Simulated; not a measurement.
## Run report: Mg16HO32 (charge +1), single-point calculation (part 1 of 3)

The run: single-point calculation of Mg16HO32 (defect cell, 49 atoms in the cell, total charge +1). Method and program: DFT PBE, scalar-relativistic, plane waves, PAW, spin-polarised.

The structure derives from a Materials Project entry.

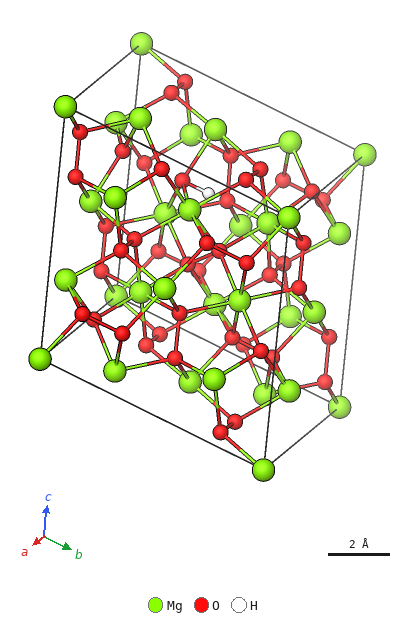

Figure 1. The structure (ball-and-stick view of the cell of the calculation, seen slightly off an axis). An atom can appear more than once, as a periodic image.

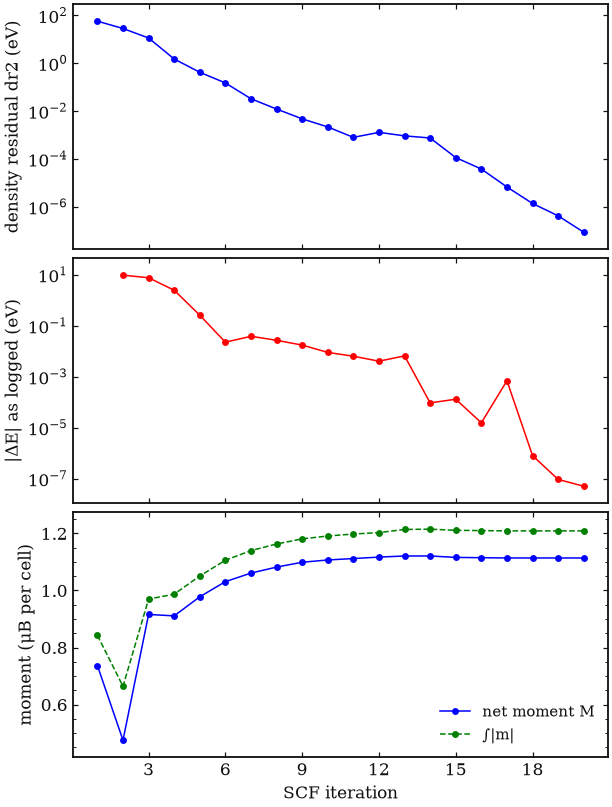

Figure 2. Convergence of the self-consistent field: density residual dr2, size of the energy change and magnetic moment against the SCF iteration. The residual falls almost steadily, with no more than small rises. The net moment goes from 0.7 to 1.1 μB per cell.

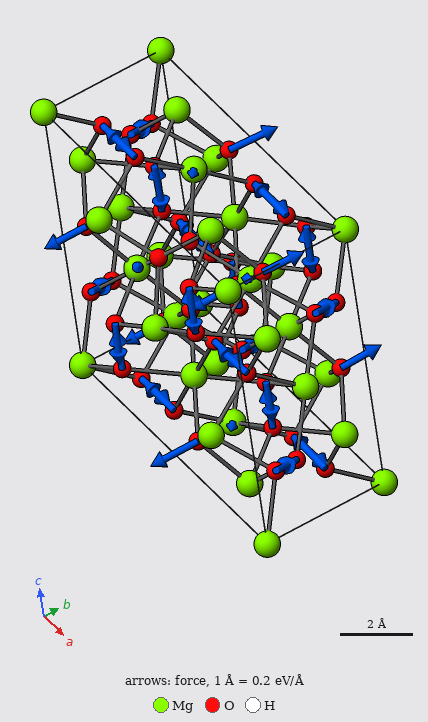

Figure 3. Forces on the atoms as blue arrows (ball-and-stick view of the cell of the calculation, seen slightly off an axis); the smallest are left out. The largest act on O33, O40, O42 (0.32 eV/Å); O22, O24, O27, O28, O29, O32 and 3 more (0.31 eV/Å); O23, O26, O31, O34, O37, O41 (0.27 eV/Å); O21, O30, O35, O43 (0.27 eV/Å), among others. Atoms are counted from 1 in the order of the input and aren't labelled in the picture. The geometry is not a stationary point of this energy.

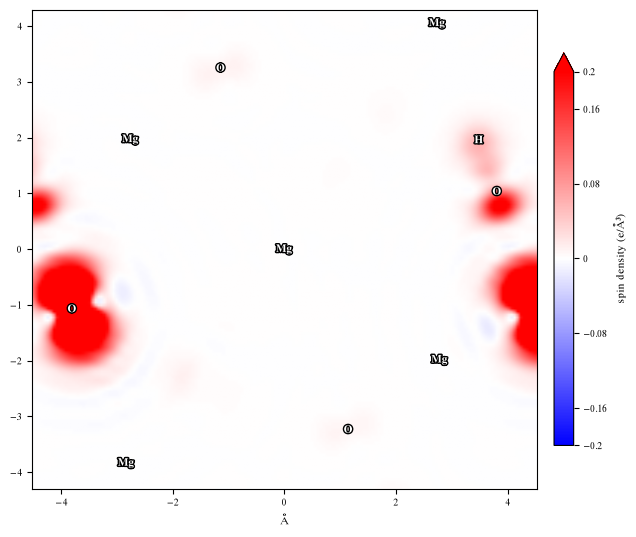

Figure 4. Spin density on the (001) plane of the calculation cell. Atoms in the plane: Mg, O and H. The largest spin moments sit on O: +0.7 μB in one cell of 49 atoms. The cell of the calculation (49 atoms) carries 1.1 μB net. In a PAW calculation such maps are meaningful between the atoms, not at the nuclei.

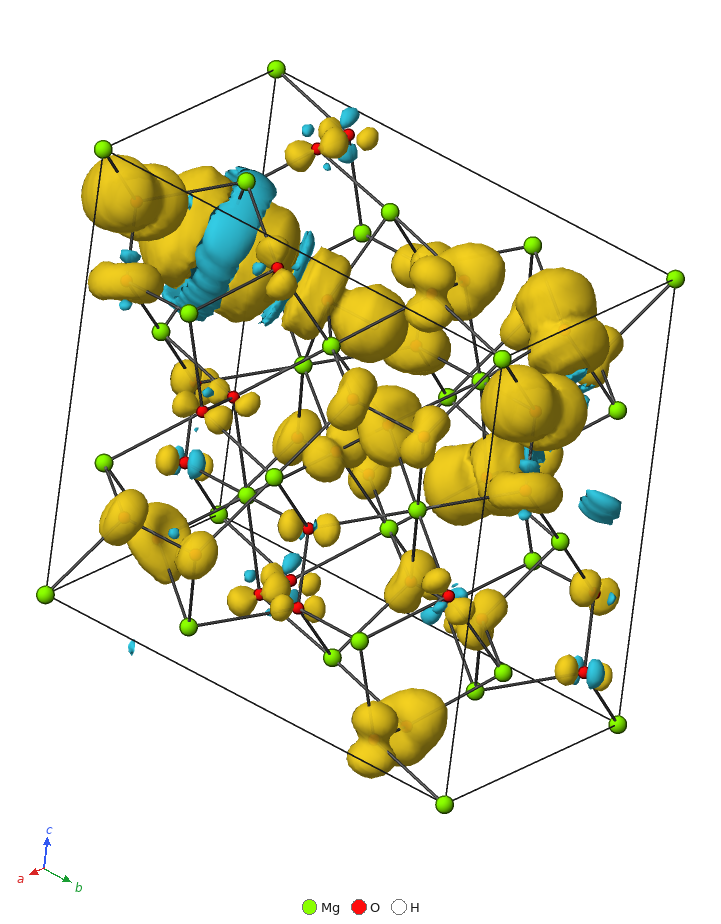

Figure 5. Isosurfaces of the spin density at +0.003 (yellow) and −0.003 e/Å³ (cyan), seen slightly off an axis. Sticks mark near contacts. The outline is the calculation cell. The largest spin moments sit on O: +0.7 μB in one cell of 49 atoms. The cell of the calculation (49 atoms) carries 1.1 μB net.

The input and output of the run follow.

Input
```yaml
crystal:
  lattice:
    - [-4.828612, 4.828612, 4.828612]
    - [4.828612, -4.828612, 4.828612]
    - [4.828612, 4.828612, -4.828612]
  atoms:
    - { symbol: Mg, position: [0.4981902821, 0.250114306, 0.2491774349] }
    - { symbol: Mg, position: [-0.0028655942, 0.7490348519, 0.247023995] }
    - { symbol: Mg, position: [-0.0007668352, 0.2501241471, 0.7481106939] }
    - { symbol: Mg, position: [0.4982637244, 0.7639852183, 0.7481712833], spin: 0.2 }
    - { symbol: Mg, position: [0.74762892, 0.2485743776, -0.0017429553] }
    - { symbol: Mg, position: [0.2477040851, 0.7490593163, -3.5912e-06] }
    - { symbol: Mg, position: [0.2435072739, 0.2451683189, 0.4934212529], spin: 0.2 }
    - { symbol: Mg, position: [0.7494690865, 0.7502880718, 0.4976652252] }
    - { symbol: Mg, position: [0.7485522362, 0.0007042492, 0.2497395547] }
    - { symbol: Mg, position: [0.2462904731, 0.4972085507, 0.2457764937] }
    - { symbol: Mg, position: [0.2480609133, -0.0016364815, 0.7473960404] }
    - { symbol: Mg, position: [0.7526090189, 0.4999163494, 0.7480242429] }
    - { symbol: Mg, position: [0.0005444001, -0.00044083, -0.0014933831] }
    - { symbol: Mg, position: [0.4983030422, 0.4998844349, 0.0027577582] }
    - { symbol: Mg, position: [0.4988957274, -0.0009177829, 0.4985773775] }
    - { symbol: Mg, position: [-0.0034568848, 0.4990451922, 0.4968914308] }
    - { symbol: O, position: [-0.0029303524, 0.159661047, 0.2466628719] }
    - { symbol: O, position: [0.497913742, 0.6607418317, 0.2491552097] }
    - { symbol: O, position: [0.4981803724, 0.1132144139, 0.7480235263], spin: 0.64 }
    - { symbol: O, position: [-0.000460548, 0.661057243, 0.7484120519] }
    - { symbol: O, position: [0.1592912438, 0.2492073023, -0.0026442968] }
    - { symbol: O, position: [0.6608367322, 0.7565644309, -0.0015094451] }
    - { symbol: O, position: [0.6594943713, 0.2499923168, 0.4988842692] }
    - { symbol: O, position: [0.1543541053, 0.7452407328, 0.4938053189] }
    - { symbol: O, position: [0.2488628999, -0.0001117046, 0.15994642] }
    - { symbol: O, position: [0.7474653556, 0.4991488304, 0.158572687] }
    - { symbol: O, position: [0.7524347419, -0.0005108659, 0.6585188562] }
    - { symbol: O, position: [0.2479290225, 0.5061819663, 0.6603726061], spin: 0.2 }
    - { symbol: O, position: [0.5877480591, 0.0890958385, 0.091904968] }
    - { symbol: O, position: [0.0864081795, 0.5881322858, 0.0870010926] }
    - { symbol: O, position: [0.0877536569, 0.0886794412, 0.5868541697] }
    - { symbol: O, position: [0.5859153623, 0.5939717689, 0.5854418777], spin: 0.2 }
    - { symbol: O, position: [0.4094137253, 0.4125558, 0.4082716608] }
    - { symbol: O, position: [0.9090645565, 0.9106351648, 0.408270013] }
    - { symbol: O, position: [0.9084585856, 0.4094712524, 0.9085385272] }
    - { symbol: O, position: [0.4095356746, 0.9110376182, 0.9159648122] }
    - { symbol: O, position: [0.2483547912, -0.0009171651, 0.3378602596] }
    - { symbol: O, position: [0.747528746, 0.4997157094, 0.3372062227] }
    - { symbol: O, position: [0.7546289326, -0.0002437906, 0.8367391506] }
    - { symbol: O, position: [0.247193154, 0.5012901378, 0.8368519393] }
    - { symbol: O, position: [0.3377528709, 0.2488738918, -0.002038101] }
    - { symbol: O, position: [0.8380267986, 0.7524097568, -0.0008222493] }
    - { symbol: O, position: [0.8380188917, 0.2503870313, 0.4987918887] }
    - { symbol: O, position: [0.3303774351, 0.7432655047, 0.4916703671] }
    - { symbol: O, position: [-0.0026805289, 0.3381678355, 0.2475507006] }
    - { symbol: O, position: [0.4984435927, 0.8389652829, 0.2488995516] }
    - { symbol: O, position: [0.4981185764, 0.3800827895, 0.7480484634] }
    - { symbol: O, position: [-0.0012300838, 0.8387329633, 0.7478128015] }
    - { symbol: H, position: [0.49739273, 0.4973242037, 0.747821269], spin: 0.2 }
magnetization:
  spin_polarized: true
total_charge: 1
basis:
  ecutwfc: 420
  fft_grid_basis: typed
kpoints:
  mp_grid: { grid: [2, 2, 2] }
hamiltonian:
  xc: pbe
  pseudopotentials: { kind: paw }
scf:
  occupations: { method: gaussian, width: 0.05 }
output:
  forces: true
  stress: false
  eigenvalues: true
  bader: true
  write_density: true
  volumetric_format: npy
  populations: true
```

Run as:
```bash
dft run input.yaml --threads 4 --pin off --max-ram 10240MiB --backend cpu --events-out ev --progress --plain --runs-dir out
```

The program's output
```
Engine: dft, aarch64-unknown-linux-gnu
Pseudopotentials: kind: paw
Pseudopotential: Mg, paw, valence charge 10, recommended cutoff 420 eV (normal), Mg.paw
Pseudopotential: O, paw, valence charge 6, recommended cutoff 420 eV (normal), O.paw
Pseudopotential: H, paw, valence charge 1, recommended cutoff 420 eV (normal), H.paw
Functional definition: PBE
  parameter kappa = 0.804
  parameter beta = 0.06672455060314922
  exchange = pbe_x(kappa = kappa, mu = beta*pi^2/3)
  correlation = pbe_c(beta = beta)
Crystal: 49 atoms, lattice volume = 450.326 Å³
Basis set: ecut = 420 eV, 8781 PW (Γ), exchange–correlation on 120×120×120 points (8 copies of the dense FFT grid, shifted against one another)
Bands: 226, of which v1, the nominal top of the filled ones, is band 176 counted from 1 (175 counted from 0)
Symmetry: 1 space group operations
Space group: P1 (ITA 1), of the structure as read, at distance tolerance 7.7e-5 Å
Magnetic group: BNS 1.1 (UNI 1), of the structure as read, at distance tolerance 7.7e-5 Å
k-points: 8
Non-local potential: Mg, projectors of the file, l = 0: 3, l = 1: 2, l = 2: 1
Non-local potential: O, projectors of the file, l = 0: 2, l = 1: 2, l = 2: 1
Non-local potential: H, projectors of the file, l = 0: 2, l = 1: 1
PAW form: soft (Blöchl's): semilocal exchange-correlation on the pseudo side does not see the compensation charge
PAW one-centre angular grid: Mg, 110 points (default); XC on 64 Gauss nodes
PAW one-centre angular grid: O, 110 points (default); XC on 64 Gauss nodes
PAW one-centre angular grid: H, 110 points (default); XC on 64 Gauss nodes
Initial density: superposition of atomic densities (chi_scale 0.1, normalization cell, long waves kept (reshape's long-wave potential 0.07 eV rms))
Starting moments: Σ|m| = 1.64 μB on 6 of 49 sites
Initial wavefunctions: pseudopotential atomic-orbital guess
Functional: x = pbe(κ = 0.804, μ = 0.2195149727645171), c = pbe(β = 0.06672455060314922)
```

Timing: the run behind this (49 atoms in its input) needed 3.1 min (wall time) on 4 threads of Arm Neoverse V1, with a peak memory of 2.6 GiB. The host was shared, so the time is rough. The program was a development build.
